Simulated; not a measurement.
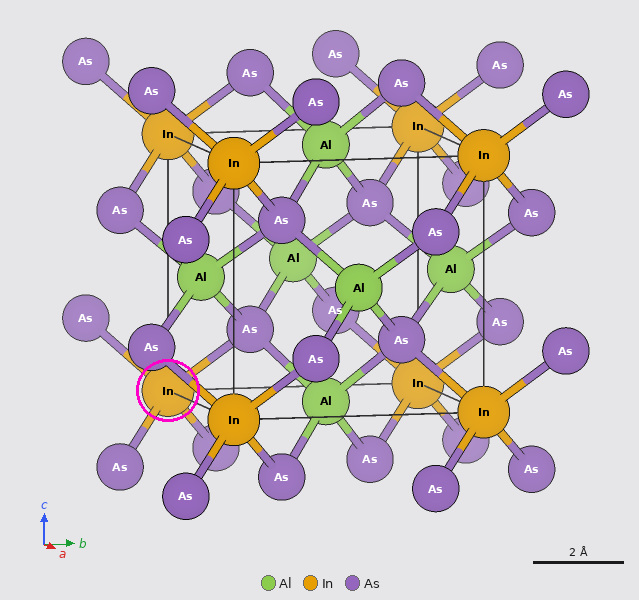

We look at a ball-and-stick model of the crystal slightly off an axis. Atoms at the boundary of the conventional unit cell (the box) are drawn once for each face, edge or corner they touch. The bonded neighbours beyond the faces are included.

Unit-cell dimensions: a = 5.770 Å, b = 5.770 Å, c = 5.770 Å, α = 90.00°, β = 90.00°, γ = 90.00°.

Sticks mark Al–As up to 3.11 Å, As–In up to 3.28 Å (cut-off distances).

The composition is Al3InAs4.

### What is the Hermann-Mauguin symbol of the space group?

P-43m (No. 215), with Al on 3c, In on 1a and As on 4e.

### What is the environment of the ringed atom?

It is the only indium atom in the cell, bonded to four As in a tetrahedral arrangement at about 2.6 Å.

### What is the coordination of Al?

Four As in a tetrahedral arrangement at about 2.5 Å.

### What is the topology of the bonding, in broad terms?

The bonds build a three-dimensional framework.

The structure comes from a structure listed in the Materials Project, with elements exchanged, so it need not be a known form of the compound. The structure drawn was relaxed with the program, DFT PBEsol, scalar-relativistic, plane waves, PAW.

Cost: the PBEsol cell relaxation behind this (8 atoms in its input) took 11 s of wall time on 2 threads of Intel Xeon Platinum 8488C (Sapphire Rapids), with a peak memory of 0.58 GiB. Launch command: `dft run input.yaml --threads 2 --pin off --max-ram 5120MiB --backend cpu --events-out ev --progress --plain --runs-dir out`. The host was shared, so the time is rough. The program was a development build.
